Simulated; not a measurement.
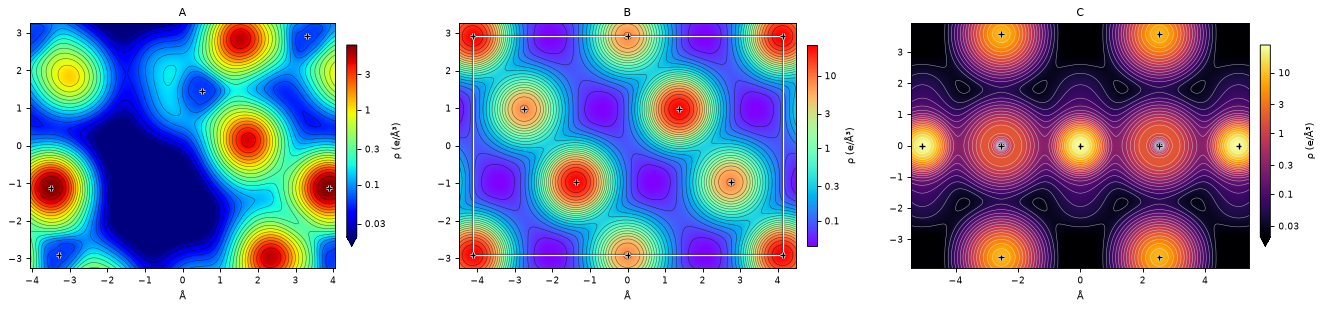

The valence electron density of 3 systems, each on a plane through atoms (crosses mark nuclei in the plane).

Method: DFT PBE, scalar-relativistic, plane waves, PAW.

System 1: MnTlCl₃, the (11̄0) plane of the conventional cell. Space group Pm-3m; a structure from a database of computed crystals, not necessarily the ambient phase; spin-polarised.

```
Mn Tl Cl
1.0
     5.06927    0.00000    0.00000
     0.00000    5.06927    0.00000
     0.00000    0.00000    5.06927
Mn Tl Cl
1 1 3
Cartesian
  2.5346 2.5346 2.5346
  0.0000 0.0000 0.0000
  0.0000 2.5346 2.5346
  2.5346 2.5346 0.0000
  2.5346 0.0000 2.5346
```

System 2: Al₂O₃ (amorphous cell), the (100) plane of the calculation cell. 

System 3: CdO, the (110) plane of the calculation cell. Space group Fm-3m; a generated structure, not necessarily the stable one.

> Which map belongs to which system?

Panel A is system 2, Al₂O₃: the plane holds Al and O. Panel B is system 3, CdO: the plane holds Cd and O. Cd–O (2.38 Å): the density is about 0.33 e/Å³ at the midpoint. Panel C is system 1, MnTlCl₃: the plane holds Mn, Tl and Cl. Mn–Cl (2.53 Å): ρ is about 0.32 e/Å³ halfway.

Wall-clock times: PBE single point (25 atoms), 37 s on 2 threads; PBE cell relaxation (2 runs, 5 to 6 atoms), 28 s to 2.1 min each on one thread. They ran on Arm Neoverse V1 or Arm Neoverse V2. This isn't a like-for-like benchmark. The hosts were shared, so the times are rough. The program was a development build.
